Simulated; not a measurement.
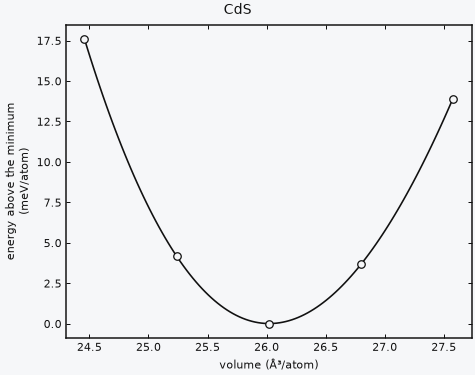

How it was computed, with an electronic-structure code: third-order Birch-Murnaghan fit to density functional energies at scaled volumes of the given relaxed cell, shape and atoms relaxed at each volume (as far as symmetry leaves them free); energies count from the fitted minimum; plane waves with PAW datasets, Γ-centred k mesh. Level: PBE, no spin polarisation.

wave cutoff 420 eV; k mesh 8×8×8; occupations Gaussian; smearing width 0.02 eV.

The given structure:
```
Cd S
1.0
     0.00000    2.96321    2.96321
     2.96321    0.00000    2.96321
     2.96321    2.96321    0.00000
Cd S
1 1
Direct
  0.00000 0.00000 0.00000
  0.25000 0.25000 0.25000
```

**Figure.** Energy above the minimum against volume for CdS, space group F-43m (No. 216).

A third-order Birch–Murnaghan fit gives V0 = 26.02 Å³/atom, B0 = 53.4 GPa and B′ = 4.6. The energy above the minimum is 17.6 meV/atom at volume 24.458 Å³/atom and 13.9 meV/atom at 27.580 Å³/atom; the lowest computed point is at volume 26.019 Å³/atom (0.0 meV/atom), and no other minimum shows among the points.

One of the inputs:
```
crystal:
  lattice:
    - [0.0, 2.9925516987, 2.9925516987]
    - [2.9925516987, 0.0, 2.9925516987]
    - [2.9925516987, 2.9925516987, 0.0]
  atoms:
    - { symbol: Cd, position: [0.0, 0.0, 0.0] }
    - { symbol: S, position: [0.25, 0.25, 0.25] }
basis:
  ecutwfc: 420
kpoints:
  mp_grid: { grid: [8, 8, 8] }
hamiltonian:
  xc: pbe
scf:
  occupations: { method: gaussian, width: 0.02 }
output:
  forces: true
  stress: true
  eigenvalues: true
```

Launched with:
```bash
dft run input.yaml --threads 1 --pin off --max-ram 2560MiB --backend cpu --events-out ev --progress --plain --runs-dir out
```

Run times: 4 of the runs behind this (PBE single point; inputs of 2 atoms) took 4.8 to 5.6 s of wall time each, on one thread of Intel Xeon at 2.5 GHz (Skylake/Cascade Lake). The hosts were shared, so the times are rough. The program was a development build.
